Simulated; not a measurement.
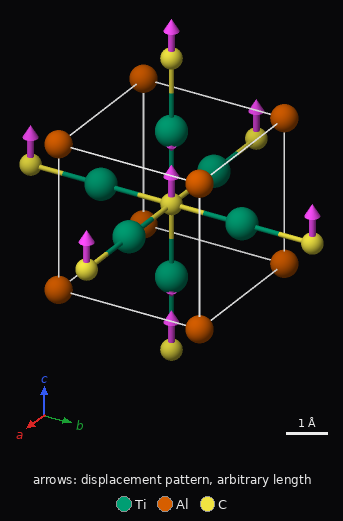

One vibrational mode of solid Ti₃AlC at the zone centre. Displacements are drawn as pink arrows; their common scale and sign are arbitrary. The picture is a ball-and-stick view of the cell of the calculation, seen from a free direction. Only the shorter bonds are drawn.

Theory: DFT LDA, scalar-relativistic, plane waves, PAW.

Input
```yaml
crystal:
  lattice:
    - [4.108725139, 0.0, 0.0]
    - [0.0, 4.108725139, 0.0]
    - [0.0, 0.0, 4.108725139]
  atoms:
    - { symbol: Ti, position: [0.5, 0.5, 0.0] }
    - { symbol: Ti, position: [0.5, 0.0, 0.5] }
    - { symbol: Ti, position: [0.0, 0.5, 0.5] }
    - { symbol: Al, position: [0.0, 0.0, 0.0] }
    - { symbol: C, position: [0.5, 0.5, 0.5] }
basis:
  ecutwfc: 420
kpoints:
  mp_grid: { grid: [8, 8, 8] }
hamiltonian:
  xc: lda
scf:
  occupations: { method: fermi_dirac, width: 0.15 }
output:
  eigenvalues: true
phonons:
  method: dfpt
  eigenvectors: true
```

Launched with:
```bash
dft run input.yaml --threads 2 --pin off --max-ram 7168MiB --backend cpu --events-out ev --progress --plain --runs-dir out
```

The frequencies depend somewhat on the k-mesh and the smearing.

Describe the mode and give its frequency.

This is the T₁u mode (triply degenerate; one member of the set is drawn) at 720 cm⁻¹, the highest optical level, infrared-active by symmetry. The Al atoms hardly move; all motion is along c; it stretches the shortest C–Ti bonds (2.05 Å); the kinetic energy is shared as C 78 %, Ti 22 %. The crystal is a metal, so free carriers screen the infrared response.

The LDA phonon run behind this took 2.2 min of wall time on 2 threads of Intel Xeon at 2.5 GHz (Skylake/Cascade Lake), with a peak memory of 1.2 GiB. The host was shared with other jobs. The program was a development build.
